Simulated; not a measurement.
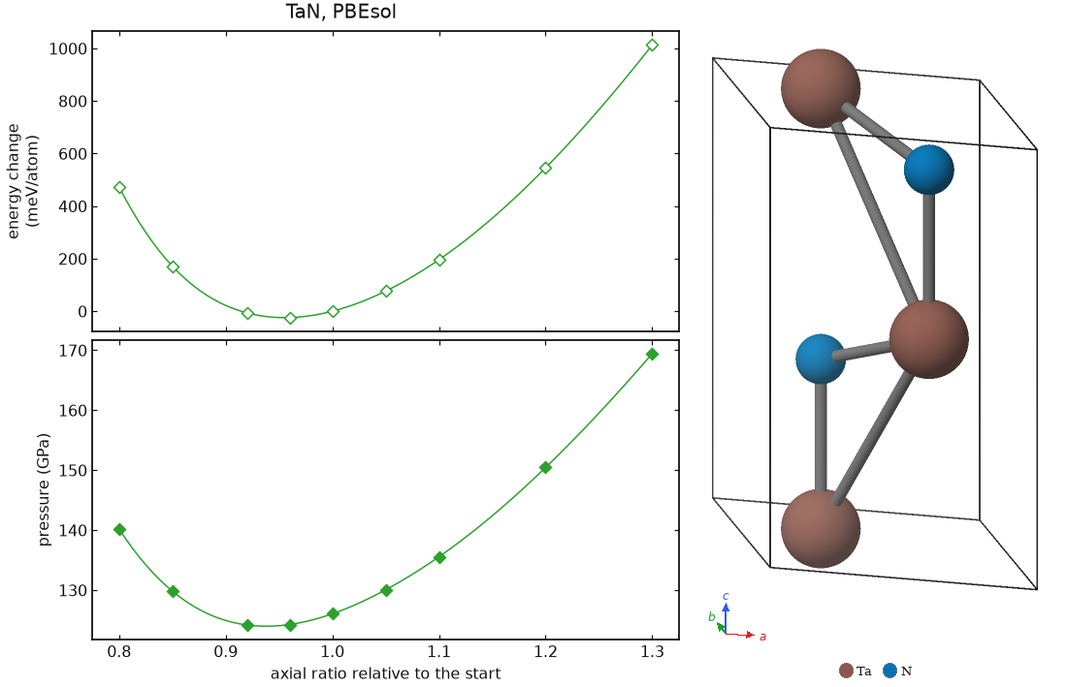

The figure shows the energy change and pressure against relative axial ratio for TaN, space group P6_3mc (No. 186). The cell is drawn beside the plot.

The given structure:
```yaml
crystal:
  lattice:
    - [3.05000, 0.00000, 0.00000]
    - [-1.52500, 2.64138, 0.00000]
    - [0.00000, 0.00000, 4.94000]
  atoms:
    - { symbol: Ta, position: [0.33333, 0.66667, 0.00000] }
    - { symbol: Ta, position: [0.66667, 0.33333, 0.50000] }
    - { symbol: N, position: [0.33333, 0.66667, 0.38500] }
    - { symbol: N, position: [0.66667, 0.33333, 0.88500] }
```

Calculation: deformation of a crystal at fixed volume, lengths along the axis scaled against those across it, fractional coordinates fixed, by plane-wave density functional theory with PAW datasets, free energies less that of the undisturbed cell, pressure positive in compression; scalar-relativistic. Level: PBEsol, no spin polarisation.

| setting | value |
| --- | --- |
| wave cutoff | 420 eV |
| k mesh | 18×18×12 |
| occupations | Gaussian |
| smearing width | 0.15 eV |
| k shift | (0, 0, 0) (mesh steps) |
| start | as given |
| path | axial |
| axis direction | (0, 0, 1) (Cartesian unit vector) |

Question: Where is the energy change lowest, and are there other minima?

Answer: The lowest computed point is at relative axial ratio 0.96 (−24 meV/atom), and no other minimum shows.

Question: How does the pressure vary with relative axial ratio?

Answer: It goes from 140.2 GPa at relative axial ratio 0.80 to 169.4 GPa at 1.30, not monotonically, with a low of 124.2 GPa at 0.92.

Keep in mind: atoms far too close at some points of the scan; reference crystal is not relaxed; the atomic fractions, and in a volume scan the shape, are frozen while scaling, which makes layered, chain and framework solids too stiff.

The computed values:

```tsv
axial ratio relative to the start	energy change (meV/atom)	pressure (GPa)
0.80	473	140.2
0.85	171	129.8
0.92	-6	124.2
0.96	-24	124.3
1.00	0	126.0
1.05	76	130.0
1.10	196	135.5
1.20	545	150.4
1.30	1013	169.4
```

Run times: 9 of the runs behind this (PBEsol single point; inputs of 4 atoms) took 38 to 63 s of wall time each (median 41 s), on one thread of AMD EPYC (Zen 3). Launch command: `dft run input.yaml --threads 1 --pin off --max-ram 2560MiB --backend cpu --events-out ev --progress --plain --runs-dir out`. The hosts were shared, and the program was a development build.
